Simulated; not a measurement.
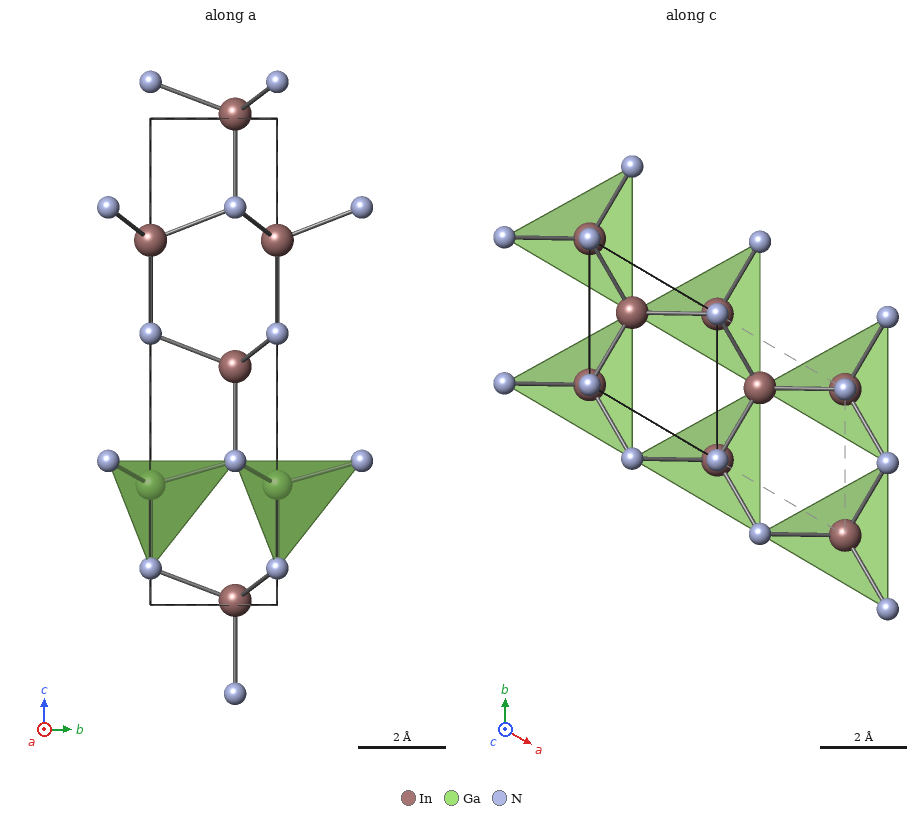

We look at a polyhedral model of the crystal along the a axis and along the c axis. Solid lines give the unit cell, repeated here 2×1×1 times. Some atoms of the next cells are drawn as well.

In3GaN4, a = 3.46 Å, b = 3.40 Å, c = 11.25 Å, α = 90.00°, β = 90.00°, γ = 120.50°.

Results below were computed with DFT r2SCAN, scalar-relativistic, plane waves, PAW; the settings were a cutoff energy of 500 eV, a 12×12×4 mesh of k-points, Gaussian smearing of 0.03 eV, no spin polarisation.

How large a gap does the method give, if there is one?

A semiconductor at this level, with a gap of 0.29 eV on the k-mesh (the true edges may lie between mesh points, so the gap can be somewhat smaller).

What is the computed pressure?

The computed pressure is 3.2 GPa (compressed: it would expand). The stress isn't hydrostatic: its largest component is 6.5 GPa in size.

The starting point was a structure listed in the Materials Project. The cell was then strained or its atoms displaced on purpose. The program was used for an electronic-structure calculation on it.

The r2SCAN single point behind this (8 atoms in its input) took 1.7 min of wall time on 2 threads of Arm Neoverse V1, with a peak memory of 1.1 GiB. Launch command: `dft run input.yaml --threads 2 --pin off --max-ram 5120MiB --backend cpu --events-out ev --progress --plain --runs-dir out`. The host was shared, so the time is rough. The program was a development build.
